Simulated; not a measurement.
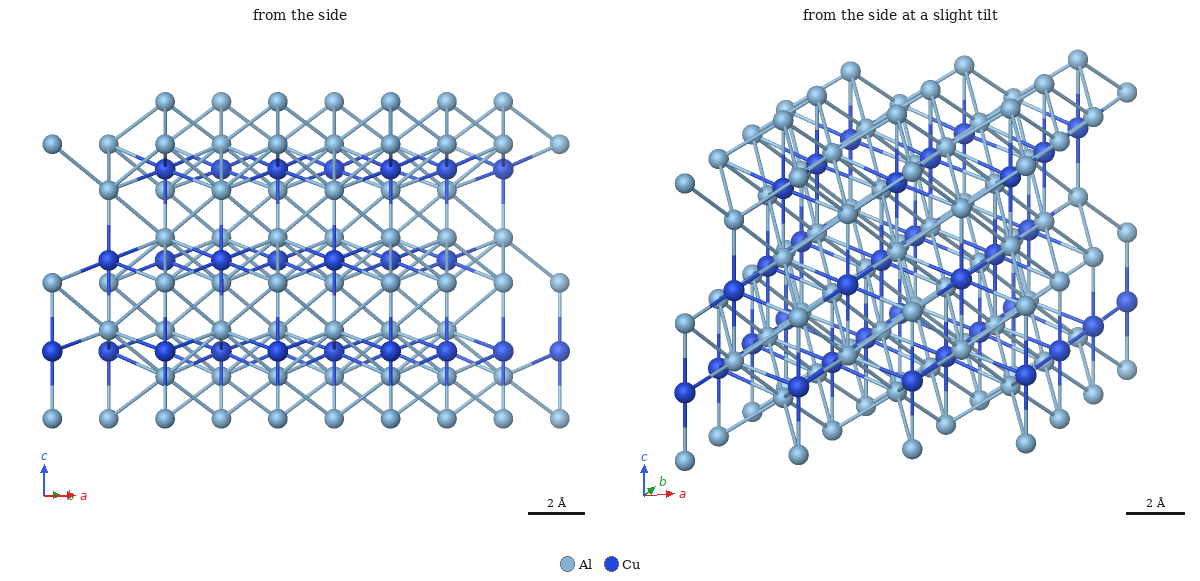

A ball-and-stick picture of a periodic slab, seen from the side and from the side at a slight tilt. The surface normal points up in side views; the vacuum is left out. 3×3 cells are drawn in the plane, with atoms at the edges repeated.

The cell holds 8 Al, 3 Cu. The slab was cut from bulk Al2Cu (Fm-3m).

Which elements lie outermost on each side?

The top face ends in Al, the bottom face in Al. The two faces are alike.

What height do the atoms span?

About 11 Å from the lowest to the highest atom.

Go down through the slab and list the planes.

Eleven planes: Al / Al / Cu / Al / Al / Cu / Al / Al / Cu / Al / Al.

On which plane does the slab lie?

(1 0 1).

The structure was taken from a structure based on an entry of the Materials Project, from which, or from its relaxed cell, a slab was cut. The atoms were relaxed in a fixed cell with the program, DFT r2SCAN, scalar-relativistic, plane waves, PAW.

The r2SCAN relaxation behind this (11 atoms in its input) took 9.2 min on one thread of Arm Neoverse V2, with a peak memory of 1.5 GiB. Command: `dft run input.yaml --threads 1 --pin off --max-ram 2560MiB --backend cpu --events-out ev --progress --plain --runs-dir out`. The host was shared, and the program was a development build.
